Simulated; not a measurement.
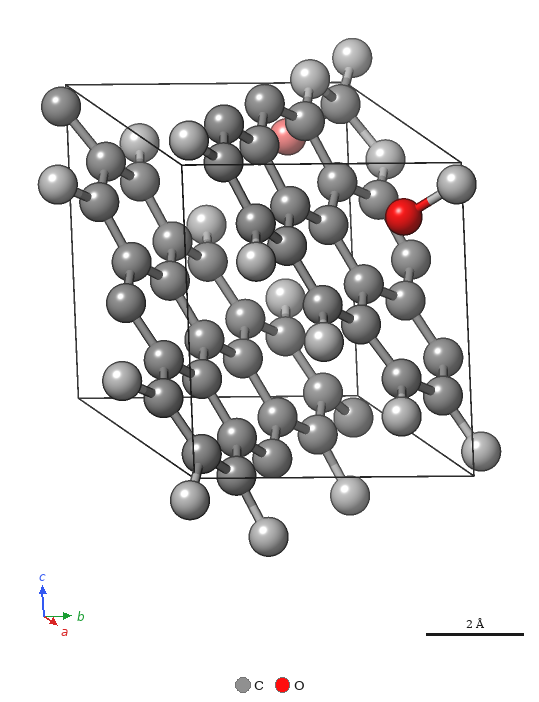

**Figure 1.** The structure as given in the input (ball-and-stick view of the cell of the calculation, seen slightly off an axis; neighbours outside the cell are drawn fainter). An atom can appear more than once, as a periodic image. Near neighbours in the periodic cell (some may lie outside the picture): C has 3 C at 1.41 to 1.48 Å; C has 3 C at 1.48 Å and 1 O at 1.40 Å; O has 1 C at 1.40 Å.

# C₃₂O: nudged elastic band (part 1 of 3)

The run: nudged elastic band of C₃₂O (defect cell, 33 atoms in the cell). Method and program: DFT PBE+D3(BJ), scalar-relativistic, plane waves, PAW, no spin polarisation.

The structure derives from a Materials Project entry. It belongs to a series of runs on one base structure; here: climbing-image band for the jump of O by 1.48 A.

**The input**
```yaml
crystal:
  lattice:
    - [5.6709571555, 0.0, -3.4026574436]
    - [-2.867743478, -4.9298468454, -3.3594911955]
    - [-2.867743478, 4.9298468454, -3.3594911955]
  atoms:
    - { symbol: C, position: [0.4170853413, 0.0420348095, 0.541238724] }
    - { symbol: C, position: [0.6488258333, 0.7755485956, 0.5238738769] }
    - { symbol: C, position: [0.9005165874, 0.5238974974, 0.523911898] }
    - { symbol: C, position: [0.4161385726, 0.2911604538, 0.2911632801] }
    - { symbol: C, position: [0.1670350741, 0.2920833986, 0.5412261466] }
    - { symbol: C, position: [0.6662467031, 0.0420694396, 0.292124678] }
    - { symbol: C, position: [0.9147996347, 0.7898211136, 0.2907738135] }
    - { symbol: C, position: [0.417061175, 0.5412223943, 0.0420184798] }
    - { symbol: C, position: [0.1670107705, 0.5412217131, 0.2920745344] }
    - { symbol: C, position: [0.6662360917, 0.2921110715, 0.0420761565] }
    - { symbol: C, position: [0.926383356, 0.0589781658, 0.0589726873] }
    - { symbol: C, position: [0.4157287426, 0.7898005262, 0.7897871229] }
    - { symbol: C, position: [0.1839303699, 0.8013257318, 0.0589089955] }
    - { symbol: C, position: [0.6488639884, 0.5238969386, 0.7755539293] }
    - { symbol: C, position: [0.9147922644, 0.2907344934, 0.7898012823] }
    - { symbol: C, position: [0.1839272259, 0.0589116009, 0.8013300161] }
    - { symbol: C, position: [0.5766633566, 0.9514929159, 0.4516904974] }
    - { symbol: C, position: [0.8168354317, 0.691885037, 0.4392021327] }
    - { symbol: C, position: [0.0764804105, 0.4517249411, 0.4517166095] }
    - { symbol: C, position: [0.5840301252, 0.2094504451, 0.2094425019] }
    - { symbol: C, position: [0.334410316, 0.2094287273, 0.4590136042] }
    - { symbol: C, position: [0.8382822932, 0.9657954259, 0.2154908837] }
    - { symbol: C, position: [0.0907364534, 0.7132419625, 0.2154316655] }
    - { symbol: C, position: [0.5766942054, 0.451727444, 0.9515038404] }
    - { symbol: C, position: [0.3343848322, 0.4589842178, 0.2093940943] }
    - { symbol: C, position: [0.8382683357, 0.2154386063, 0.9657731438] }
    - { symbol: C, position: [0.075222074, 0.9502844405, 0.9502737608] }
    - { symbol: C, position: [0.5641161963, 0.6918533259, 0.6918492715] }
    - { symbol: C, position: [0.3404204445, 0.713241096, 0.9657312498] }
    - { symbol: C, position: [0.8168395769, 0.4392069042, 0.691885054] }
    - { symbol: C, position: [0.0907283583, 0.2154158694, 0.7132297419] }
    - { symbol: C, position: [0.3404588943, 0.9657452687, 0.7132442444] }
    - { symbol: O, position: [0.937140886, 0.812064199, 0.8121320222] }
basis:
  ecutwfc: 420
  xc_grid: 2
kpoints:
  mp_grid: { grid: [2, 2, 2], shift: [0.5, 0.5, 0.5] }
hamiltonian:
  xc: pbe
  dispersion: d3bj
scf:
  occupations: { method: gaussian, width: 0.02 }
output:
  forces: true
neb:
  images: 5
  f_tol: 0.05
  max_iterations: 70
  order_check: false
  final_atoms:
    - { symbol: C, position: [0.4233057946, 0.048272556, 0.5484961596] }
    - { symbol: C, position: [0.6595795555, 0.786758904, 0.5342687502] }
    - { symbol: C, position: [0.924777926, 0.5497155595, 0.5497262392] }
    - { symbol: C, position: [0.4159698748, 0.2905495549, 0.2905574981] }
    - { symbol: C, position: [0.1617316643, 0.2845613937, 0.5342268562] }
    - { symbol: C, position: [0.6656151678, 0.0410157822, 0.2906059057] }
    - { symbol: C, position: [0.9092635466, 0.7867580375, 0.2845683345] }
    - { symbol: C, position: [0.4233366434, 0.5485070841, 0.0483095026] }
    - { symbol: C, position: [0.1617177068, 0.5342045741, 0.2845091163] }
    - { symbol: C, position: [0.665589684, 0.2905712727, 0.0409863958] }
    - { symbol: C, position: [0.9235195895, 0.0482750589, 0.0482833905] }
    - { symbol: C, position: [0.4358838037, 0.8081466741, 0.8081507285] }
    - { symbol: C, position: [0.1831645683, 0.808114963, 0.0607978673] }
    - { symbol: C, position: [0.6595411057, 0.5342547313, 0.7867557556] }
    - { symbol: C, position: [0.9092716417, 0.2845841306, 0.7867702581] }
    - { symbol: C, position: [0.1831604231, 0.0607930958, 0.808114946] }
    - { symbol: C, position: [0.582938825, 0.9587776057, 0.4579815202] }
    - { symbol: C, position: [0.8160696301, 0.6986742682, 0.4410910045] }
    - { symbol: C, position: [0.073616644, 0.4410218342, 0.4410273127] }
    - { symbol: C, position: [0.5838614274, 0.2088395462, 0.2088367199] }
    - { symbol: C, position: [0.3337639083, 0.2078889285, 0.4579238435] }
    - { symbol: C, position: [0.8329892295, 0.9587782869, 0.2079254656] }
    - { symbol: C, position: [0.0852003653, 0.7101788864, 0.2092261865] }
    - { symbol: C, position: [0.5829146587, 0.4579651905, 0.958761276] }
    - { symbol: C, position: [0.3337532969, 0.4579305604, 0.207875322] }
    - { symbol: C, position: [0.8329649259, 0.2079166014, 0.9587738534] }
    - { symbol: C, position: [0.0994834126, 0.9761025026, 0.976088102] }
    - { symbol: C, position: [0.5842712574, 0.7101994738, 0.7102128771] }
    - { symbol: C, position: [0.3511741667, 0.7244514044, 0.9761261231] }
    - { symbol: C, position: [0.8160727741, 0.4410883991, 0.6986699839] }
    - { symbol: C, position: [0.0852077356, 0.2092655066, 0.7101987177] }
    - { symbol: C, position: [0.3511360116, 0.9761030614, 0.7244460707] }
    - { symbol: O, position: [1.062859114, 0.687935801, 0.6878679778] }
```

Launched with:
```bash
dft run input.yaml --threads 4 --pin off --max-ram 10240MiB --backend cpu --events-out ev --progress --plain --runs-dir out
```

**Output**
```
Warning: neb: disabling space-group detection — the band's intermediate images generally break the endpoint symmetry, so no spatial operation reduces the k-mesh or symmetrises the density, except that a semilocal band can use its path's symmetry ahead of convergence; time reversal is kept, so that k and −k are solved as one point where they differ and the mesh holds both, and exact exchange and, on two spinor components, a DFT+U term hold to it where the run has them: on two components no moment then forms, and a state that bears one, which a typed moment (crystal.atoms[].spin; refused beside efield: under a hybrid functional) reaches, can lie lower, under hf by electronvolts; crystal.symmetry.detect: false (a key that needs symmetry detection or time reversal refuses this as the deck is read) with time_reversal: false beside it drops time reversal too
Engine: dft, x86_64-unknown-linux-gnu
Pseudopotentials: kind: paw
Pseudopotential: C, paw, valence charge 4, recommended cutoff 420 eV (normal), C.paw
Pseudopotential: O, paw, valence charge 6, recommended cutoff 420 eV (normal), O.paw
Functional definition: PBE
  parameter kappa = 0.804
  parameter beta = 0.06672455060314922
  exchange = pbe_x(kappa = kappa, mu = beta*pi^2/3)
  correlation = pbe_c(beta = beta)
parallel-image band execution: 4 concurrent image workers
NEB image 0
Crystal: 33 atoms, lattice volume = 284.053 Å³
Basis set: ecut = 420 eV, 5517 PW (Γ), exchange–correlation on 90×90×90 points (8 copies of the dense FFT grid, shifted against one another)
Bands: 100, of which v1, the nominal top of the filled ones, is band 67 counted from 1 (66 counted from 0)
Symmetry: 1 space group operations
k-points: 4 of 8 (time reversal used)
Non-local potential: C, projectors of the file, l = 0: 2, l = 1: 2, l = 2: 1
Non-local potential: O, projectors of the file, l = 0: 2, l = 1: 2, l = 2: 1
PAW form: soft (Blöchl's): semilocal exchange-correlation on the pseudo side does not see the compensation charge
PAW one-centre angular grid: C, 110 points (default); XC on 64 Gauss nodes
PAW one-centre angular grid: O, 110 points (default); XC on 64 Gauss nodes
Initial density: superposition of atomic densities (neutral atoms: chi_scale 0, normalization atom), corrected by the library's trained network
Initial wavefunctions: pseudopotential atomic-orbital guess
Functional: x = pbe(κ = 0.804, μ = 0.2195149727645171), c = pbe(β = 0.06672455060314922)
SCF iter   1: F=—  HF=-8597.406480 eV  |F-HF|=—  |Δ(HF+E_count)|=         —  Δρ=8.65e-3  dr2=3.01e-1  ethr=1.77e-3  ⟨swp⟩=6.0  Hψ=1762  notcnv=0  defer=86
preconditioner: auto → Resta (q_TF=auto, 2.407 Å⁻¹)  ε∞=3.7  [insulator: Δε(μ)=0.472 eV  Ē_g=15.619 eV  σ=0.020 eV  W_gap=1.00  n_scr=74 (ndim 8)  ℏωp=25.5 eV  f_vac=0.012  D(μ)=0.00/eV (n_scr^D=0)  ε∞_Penn≈3.7]
SCF iter   2: F=—  HF=-8597.384306 eV  |F-HF|=—  |Δ(HF+E_count)|=   2.22e-2  Δρ=8.02e-3  dr2=1.59e-1  ethr=2.25e-4  ⟨swp⟩=2.0  Hψ=761  notcnv=0  defer=99
SCF iter   3: F=—  HF=-8597.362065 eV  |F-HF|=—  |Δ(HF+E_count)|=   2.22e-2  Δρ=2.44e-3  dr2=1.47e-2  ethr=1.19e-4  ⟨swp⟩=2.0  Hψ=602  notcnv=0  defer=99
SCF iter   4: F=—  HF=-8597.360725 eV  |F-HF|=—  |Δ(HF+E_count)|=   1.34e-3  Δρ=8.57e-4  dr2=1.50e-3  ethr=1.10e-5  ⟨swp⟩=2.0  Hψ=537  notcnv=0  defer=99
SCF iter   5: F=—  HF=-8597.360771 eV  |F-HF|=—  |Δ(HF+E_count)|=   4.67e-5  Δρ=1.72e-4  dr2=6.98e-5  ethr=1.12e-6  ⟨swp⟩=2.0  Hψ=517  notcnv=0  defer=99
SCF iter   6: F=—  HF=-8597.360692 eV  |F-HF|=—  |Δ(HF+E_count)|=   7.91e-5  Δρ=5.89e-5  dr2=1.06e-5  ethr=5.21e-8  ⟨swp⟩=2.0  Hψ=569  notcnv=0  defer=99
SCF iter   7: F=—  HF=-8597.360695 eV  |F-HF|=—  |Δ(HF+E_count)|=   2.65e-6  Δρ=1.66e-5  dr2=7.49e-7  ethr=7.95e-9  ⟨swp⟩=2.8  Hψ=550  notcnv=0  defer=99
SCF iter   8: F=—  HF=-8597.360695 eV  |F-HF|=—  |Δ(HF+E_count)|=   5.69e-7  Δρ=7.01e-6  dr2=1.18e-7  ethr=7.46e-11  ⟨swp⟩=5.0  Hψ=1397  notcnv=0
SCF iter   9: F=-8597.360695 eV  HF=-8597.360695 eV  |F-HF|=1.12e-9  |Δ(HF+E_count)|=   3.82e-8  Δρ=1.81e-6  dr2=8.74e-9  ethr=7.46e-11  ⟨swp⟩=4.0  Hψ=1156  notcnv=0
SCF 1 converged in 9 iterations: F = -8597.360695 eV  dr2 = 8.74e-9
  greatest PAW one-centre occupation: 0.882 electrons in one spin orbital (limit 2), on the O atom at site 32 (counted from 0), in its partial waves of l = 0
NSCF: frozen V_eff on 4 k-points
NEB image 6
SCF iter   1: F=—  HF=-8597.406451 eV  |F-HF|=—  |Δ(HF+E_count)|=         —  Δρ=8.65e-3  dr2=3.01e-1  ethr=1.77e-3  ⟨swp⟩=6.0  Hψ=1762  notcnv=0  defer=85
preconditioner: auto → Resta (q_TF=auto, 2.407 Å⁻¹)  ε∞=3.7  [insulator: Δε(μ)=0.472 eV  Ē_g=15.621 eV  σ=0.020 eV  W_gap=1.00  n_scr=74 (ndim 8)  ℏωp=25.5 eV  f_vac=0.012  D(μ)=0.00/eV (n_scr^D=0)  ε∞_Penn≈3.7]
SCF iter   2: F=—  HF=-8597.384266 eV  |F-HF|=—  |Δ(HF+E_count)|=   2.22e-2  Δρ=8.01e-3  dr2=1.59e-1  ethr=2.24e-4  ⟨swp⟩=2.0  Hψ=761  notcnv=0  defer=99
SCF iter   3: F=—  HF=-8597.362097 eV  |F-HF|=—  |Δ(HF+E_count)|=   2.22e-2  Δρ=2.44e-3  dr2=1.47e-2  ethr=1.18e-4  ⟨swp⟩=2.0  Hψ=602  notcnv=0  defer=99
SCF iter   4: F=—  HF=-8597.360752 eV  |F-HF|=—  |Δ(HF+E_count)|=   1.34e-3  Δρ=8.60e-4  dr2=1.51e-3  ethr=1.10e-5  ⟨swp⟩=2.0  Hψ=537  notcnv=0  defer=99
SCF iter   5: F=—  HF=-8597.360810 eV  |F-HF|=—  |Δ(HF+E_count)|=   5.75e-5  Δρ=1.73e-4  dr2=6.96e-5  ethr=1.13e-6  ⟨swp⟩=2.0  Hψ=517  notcnv=0  defer=99
SCF iter   6: F=—  HF=-8597.360692 eV  |F-HF|=—  |Δ(HF+E_count)|=   1.18e-4  Δρ=5.94e-5  dr2=1.08e-5  ethr=5.20e-8  ⟨swp⟩=2.0  Hψ=569  notcnv=0  defer=99
SCF iter   7: F=—  HF=-8597.360695 eV  |F-HF|=—  |Δ(HF+E_count)|=   2.63e-6  Δρ=1.68e-5  dr2=7.74e-7  ethr=8.08e-9  ⟨swp⟩=2.0  Hψ=503  notcnv=0  defer=99
SCF iter   8: F=—  HF=-8597.360695 eV  |F-HF|=—  |Δ(HF+E_count)|=   5.83e-7  Δρ=7.04e-6  dr2=1.16e-7  ethr=7.46e-11  ⟨swp⟩=5.0  Hψ=1406  notcnv=0
SCF iter   9: F=-8597.360695 eV  HF=-8597.360695 eV  |F-HF|=8.68e-10  |Δ(HF+E_count)|=   4.47e-8  Δρ=1.85e-6  dr2=8.98e-9  ethr=7.46e-11  ⟨swp⟩=4.0  Hψ=1156  notcnv=0
SCF 2 converged in 9 iterations: F = -8597.360695 eV  dr2 = 8.98e-9
[... from here on the iterations of each SCF are left out, up to the last one ...]
NSCF: frozen V_eff on 4 k-points
NEB end point (image 0): max|allowed force component| = 1.257e-2 eV/Å (the criterion of neb.relax_end_points is 1.000e-2)
NEB end point (image 6): max|allowed force component| = 1.257e-2 eV/Å (the criterion of neb.relax_end_points is 1.000e-2)
NEB image 1
preconditioner: auto → Resta (q_TF=auto, 2.407 Å⁻¹)  ε∞=3.7  [insulator: Δε(μ)=0.413 eV  Ē_g=15.577 eV  σ=0.020 eV  W_gap=1.00  n_scr=74 (ndim 8)  ℏωp=25.5 eV  f_vac=0.012  D(μ)=0.00/eV (n_scr^D=0)  ε∞_Penn≈3.7]
SCF 3 converged in 9 iterations: F = -8597.105520 eV  dr2 = 2.62e-8
NEB image 2
preconditioner: auto → Resta (q_TF=auto, 2.407 Å⁻¹)  ε∞=3.7  [insulator: Δε(μ)=0.492 eV  Ē_g=15.526 eV  σ=0.020 eV  W_gap=1.00  n_scr=74 (ndim 8)  ℏωp=25.5 eV  f_vac=0.011  D(μ)=0.00/eV (n_scr^D=0)  ε∞_Penn≈3.7]
SCF 4 converged in 9 iterations: F = -8596.521029 eV  dr2 = 4.42e-8
NEB image 3
preconditioner: auto → Resta (q_TF=auto, 2.407 Å⁻¹)  ε∞=3.7  [insulator: Δε(μ)=0.394 eV  Ē_g=15.504 eV  σ=0.020 eV  W_gap=1.00  n_scr=74 (ndim 8)  ℏωp=25.5 eV  f_vac=0.012  D(μ)=0.00/eV (n_scr^D=0)  ε∞_Penn≈3.7]
SCF 5 converged in 9 iterations: F = -8596.154926 eV  dr2 = 8.44e-8
NEB image 4
preconditioner: auto → Resta (q_TF=auto, 2.407 Å⁻¹)  ε∞=3.7  [insulator: Δε(μ)=0.492 eV  Ē_g=15.521 eV  σ=0.020 eV  W_gap=1.00  n_scr=74 (ndim 8)  ℏωp=25.5 eV  f_vac=0.012  D(μ)=0.00/eV (n_scr^D=0)  ε∞_Penn≈3.7]
SCF 6 converged in 9 iterations: F = -8596.521029 eV  dr2 = 4.51e-8
NEB image 5
preconditioner: auto → Resta (q_TF=auto, 2.407 Å⁻¹)  ε∞=3.7  [insulator: Δε(μ)=0.413 eV  Ē_g=15.577 eV  σ=0.020 eV  W_gap=1.00  n_scr=74 (ndim 8)  ℏωp=25.5 eV  f_vac=0.011  D(μ)=0.00/eV (n_scr^D=0)  ε∞_Penn≈3.7]
SCF 7 converged in 9 iterations: F = -8597.105520 eV  dr2 = 2.63e-8
NEB iter   1: max|band force component| = 2.073e0 eV/Å  barrier→ = 1.2058 eV  barrier← = 1.2058 eV  Δτ_max = 0.1122 Å  (63 SCF iters)
NEB image 1
Initial density: handed on by an earlier stage of this run
Initial wavefunctions: those handed on with the density
preconditioner: auto → Resta (q_TF=auto, 2.407 Å⁻¹)  ε∞=3.7  [insulator: Δε(μ)=0.640 eV  Ē_g=15.480 eV  σ=0.020 eV  W_gap=1.00  n_scr=74 (ndim 8)  ℏωp=25.5 eV  f_vac=0.013  D(μ)=0.00/eV (n_scr^D=0)  ε∞_Penn≈3.7]
SCF 8 converged in 9 iterations: F = -8597.239959 eV  dr2 = 6.61e-9
NEB image 2
preconditioner: auto → Resta (q_TF=auto, 2.407 Å⁻¹)  ε∞=3.7  [insulator: Δε(μ)=0.653 eV  Ē_g=15.437 eV  σ=0.020 eV  W_gap=1.00  n_scr=74 (ndim 8)  ℏωp=25.5 eV  f_vac=0.014  D(μ)=0.00/eV (n_scr^D=0)  ε∞_Penn≈3.7]
SCF 9 converged in 9 iterations: F = -8596.780862 eV  dr2 = 1.16e-8
NEB image 3
preconditioner: auto → Resta (q_TF=auto, 2.407 Å⁻¹)  ε∞=3.7  [insulator: Δε(μ)=0.446 eV  Ē_g=15.399 eV  σ=0.020 eV  W_gap=1.00  n_scr=74 (ndim 8)  ℏωp=25.5 eV  f_vac=0.015  D(μ)=0.00/eV (n_scr^D=0)  ε∞_Penn≈3.7]
SCF 10 converged in 8 iterations: F = -8596.287078 eV  dr2 = 6.76e-8
NEB image 4
SCF 11 converged in 9 iterations: F = -8596.780862 eV  dr2 = 1.04e-8
NEB image 5
SCF 12 converged in 9 iterations: F = -8597.239959 eV  dr2 = 6.44e-9
NEB iter   2: max|band force component| = 1.381e0 eV/Å  barrier→ = 1.0736 eV  barrier← = 1.0736 eV  Δτ_max = 0.0668 Å  (44 SCF iters)
[... from here on the SCF iterations and repeated set-up lines of each step are left out, up to the last step ...]
NEB image 1
SCF 13 converged in 8 iterations: F = -8597.294343 eV  dr2 = 1.82e-8
NEB image 2
SCF 14 converged in 8 iterations: F = -8596.932673 eV  dr2 = 4.02e-8
NEB image 3
SCF 15 converged in 6 iterations: F = -8596.292216 eV  dr2 = 6.15e-8
NEB image 4
SCF 16 converged in 8 iterations: F = -8596.932672 eV  dr2 = 4.12e-8
NEB image 5
SCF 17 converged in 8 iterations: F = -8597.294343 eV  dr2 = 1.91e-8
NEB iter   3: max|band force component| = 7.670e-1 eV/Å  barrier→ = 1.0685 eV  barrier← = 1.0685 eV  Δτ_max = 0.0418 Å  (38 SCF iters)
NEB image 1
SCF 18 converged in 7 iterations: F = -8597.305826 eV  dr2 = 2.68e-8
NEB image 2
SCF 19 converged in 7 iterations: F = -8596.962140 eV  dr2 = 5.06e-8
NEB image 3
SCF 20 converged in 6 iterations: F = -8596.293046 eV  dr2 = 9.90e-9
NEB image 4
SCF 21 converged in 7 iterations: F = -8596.962138 eV  dr2 = 5.08e-8
NEB image 5
SCF 22 converged in 7 iterations: F = -8597.305826 eV  dr2 = 2.73e-8
NEB iter   4: max|band force component| = 1.715e-1 eV/Å  barrier→ = 1.0676 eV  barrier← = 1.0676 eV  CI = image 3  Δτ_max = 0.0085 Å  (34 SCF iters)
NEB image 1
preconditioner: auto → Resta (q_TF=auto, 2.407 Å⁻¹)  ε∞=3.7  [insulator: Δε(μ)=0.525 eV  Ē_g=15.500 eV  σ=0.020 eV  W_gap=1.00  n_scr=74 (ndim 8)  ℏωp=25.5 eV  f_vac=0.013  D(μ)=0.00/eV (n_scr^D=0)  ε∞_Penn≈3.7]
SCF 23 converged in 7 iterations: F = -8597.307809 eV  dr2 = 1.03e-8
```

A run of the PBE+D3(BJ) path search behind this (33 atoms in its input) took 41 s of wall time on 4 threads of AMD EPYC 9R45 (Zen 5), with a peak memory of 1.4 GiB. The host was shared with other jobs. The program was a development build.
